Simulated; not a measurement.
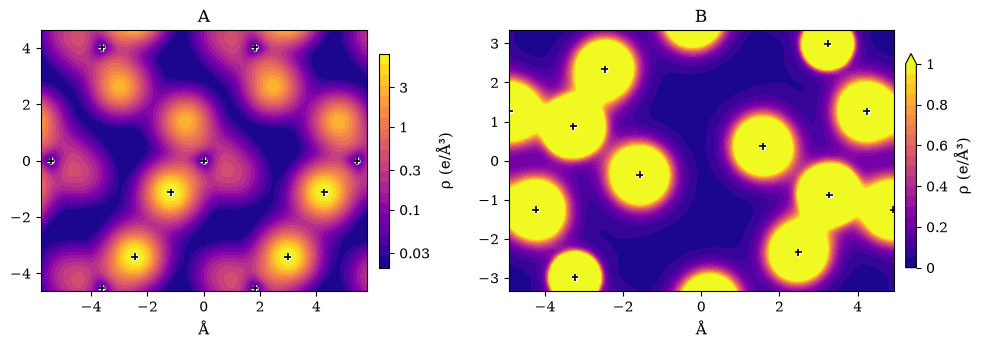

The valence charge density (pseudo) of 2 systems, each on a plane through atoms (crosses mark nuclei in the plane).

These are results of DFT PBEsol, scalar-relativistic, plane waves, PAW, not measurements.

System 1: SiO$_{2}$, the (110) plane of the conventional cell. Space group P3₁21.

```xyz
9
Lattice="4.9476 0.0000 0.0000 -2.4738 4.2847 0.0000 0.0000 0.0000 5.4408" Properties=species:S:1:pos:R:3 pbc="T T T"
Si    2.6207    0.0000    1.8136
Si   -1.3103    2.2696    3.6272
Si    1.1634    2.0151    0.0000
O    -0.3006    1.7675    4.7944
O     1.0934    3.1406    1.1672
O    -0.7928    3.6613    2.9808
O     1.6810    0.6234    0.6464
O     2.1731    2.5172    4.2736
O     3.5672    1.1441    2.4600
```

System 2: MgV$_{2}$O$_{6}$, the (010) plane of the conventional cell. Space group C2/m; computed pressure about 4 GPa in this cell; computed without spin polarisation.

### Match each panel to its system.

Panel A is system 1, SiO$_{2}$: the plane holds Si and O. Si–O (1.62 Å): ρ at the midpoint is about 1.2 e/Å³. Panel B is system 2, MgV$_{2}$O$_{6}$: the plane holds Mg, V and O. V–O (1.67 Å): the density is about 1.5 e/Å³ at the midpoint.

Timing: of two timed runs behind this (PBEsol cell relaxation; inputs of 9 atoms), the shorter took 23 s of wall time and the longer 1.9 min, on 4 threads of Arm Neoverse V1 or Intel Xeon at 2.5 GHz (Skylake/Cascade Lake). The hosts were shared, so the times are rough. The program was a development build.
